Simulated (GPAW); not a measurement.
System: NaBi (space group P4/mmm).

Computed with GPAW 26.7.0: PAW DFT in plane waves, on a grid or in atomic orbitals, no spin polarisation; energies at scaled volumes of the given cell, shape and fractions fixed, counted from the fit's minimum, third-order Birch-Murnaghan fit. All runs: no spin polarisation.

```csv
setting,value
occupations,Fermi–Dirac
smearing width,0.05 eV
wave cutoff,800 eV
```

Settings that differ: LDA: k mesh 6×6×4, potentials PAW-data-sets-made-by gpaw-setup-for-the-functional; PBE: k mesh 8×8×6, potentials GPAW-PAW-data-sets-(gpaw-data-1.2.1).

Predict the pressure against volume, with one curve for each functional. The cases: LDA; PBE.

The fitted equilibrium volumes, smallest first, are LDA 26.604, PBE 28.958 Å³/atom. The fitted bulk moduli, smallest first, are PBE 29.9, LDA 37.0 GPa. For LDA, the pressure falls from 0.10 GPa at volume 26.53 Å³/atom to −3.33 GPa at 29.91 Å³/atom. For PBE, the pressure falls from 3.19 GPa at volume 26.53 Å³/atom to −0.91 GPa at 29.91 Å³/atom, and changes sign near 28.96 Å³/atom.

LDA:
```
volume (Å³/atom)  pressure (GPa)
           26.53            0.10
           27.09           -0.65
           27.65           -1.32
           28.22           -1.91
           28.78           -2.44
           29.35           -2.91
           29.91           -3.33
```

PBE:
```
volume (Å³/atom)  pressure (GPa)
           26.53            3.19
           27.09            2.31
           27.65            1.52
           28.22            0.82
           28.78            0.18
           29.35           -0.39
           29.91           -0.91
```

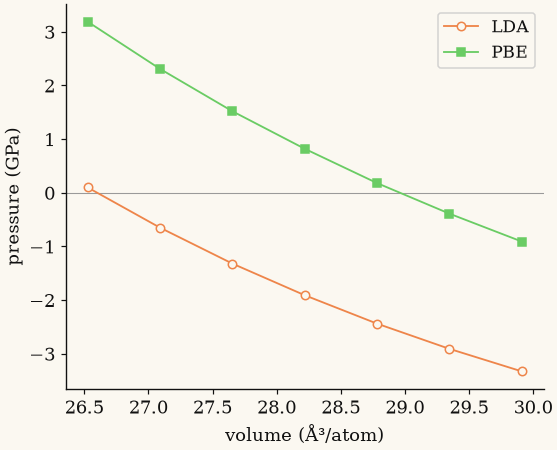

Keep in mind: the fit and the printed pressures may not fully agree, or the minimum may lie near the end of the range (LDA); spin-orbit coupling left out, heavy elements; the atomic fractions, and in a volume scan the shape, are frozen while scaling, which makes layered, chain and framework solids too stiff.

Wall times with 2 atoms in the input: LDA equation of state, 3.1 min; PBE equation of state, 5.9 min. They ran on one thread of Arm Neoverse V1. Each time covers all that its run computed. The hosts were shared with other jobs.
